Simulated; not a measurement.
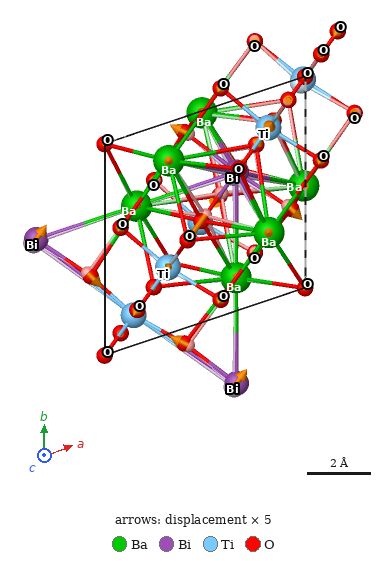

This is a relaxation of a defect cell of composition Ba₆Ti₅BiO₁₈. The starting structure is drawn faded, the final one solid; orange arrows show the displacements, magnified 5 times.

The picture is a ball-and-stick view of the cell of the calculation (origin shifted), seen along the c axis.

Theory: DFT PBE, scalar-relativistic, plane waves, PAW. Settings: plane-wave cutoff 420 eV; k-point mesh 2 × 2 × 2; occupations gaussian; smearing width 0.02 eV; mesh shifted by (0.5, 0.5, 0.5); collinear spin; atoms relaxed in a fixed cell; force threshold 0.03 eV/Å; at most 40 steps.

Question: Which element moves most?

Answer: Oxygen: up to 0.23 Å, against 0.15 Å for bismuth.

Question: Describe the change and its energy.

Answer: After 6 accepted moves (7 points after the start) the energy has fallen by 2.657 eV per cell of the calculation. Largest force component: 7.6 eV/Å at the start, 0.015 eV/Å at the end. The line search rejected the trial step at point 4 of the run, counted from 0. The largest move is that of an O atom, 0.23 Å along [−1 −1 1]. By element the largest moves are O 0.23 Å, Bi 0.15 Å, Ti 0.13 Å, Ba 0.06 Å. The cell doesn't change. Near-neighbour distances that change, for instance: Bi–O 1.846 → 2.191 Å, Bi–O 1.846 → 2.161 Å, O–Ti 2.269 → 1.989 Å, O–Ti 2.269 → 2.028 Å. Among the angles between lasting bonds that change: Ba–O–Bi 96.8° → 89.5°, O–Ti–O 166.5° → 173.5°, O–Ti–O 172.0° → 178.7°. The program noted that the starting moments weren't kept.

Limits of the set-up: the k-point mesh may be coarse for a cell with partly filled bands; the periodic images lie only 7.1 Å apart, so the values are limited by the cell's size.

Timing: the PBE relaxation behind this (30 atoms in its input) needed 98 s (wall time) on 8 threads of Arm Neoverse V1, with a peak memory of 2 GiB. Command: `dft run input.yaml --threads 8 --pin off --max-ram 16384MiB --backend cpu --events-out ev --progress --plain --runs-dir out`. The host was shared, and the program was a development build.
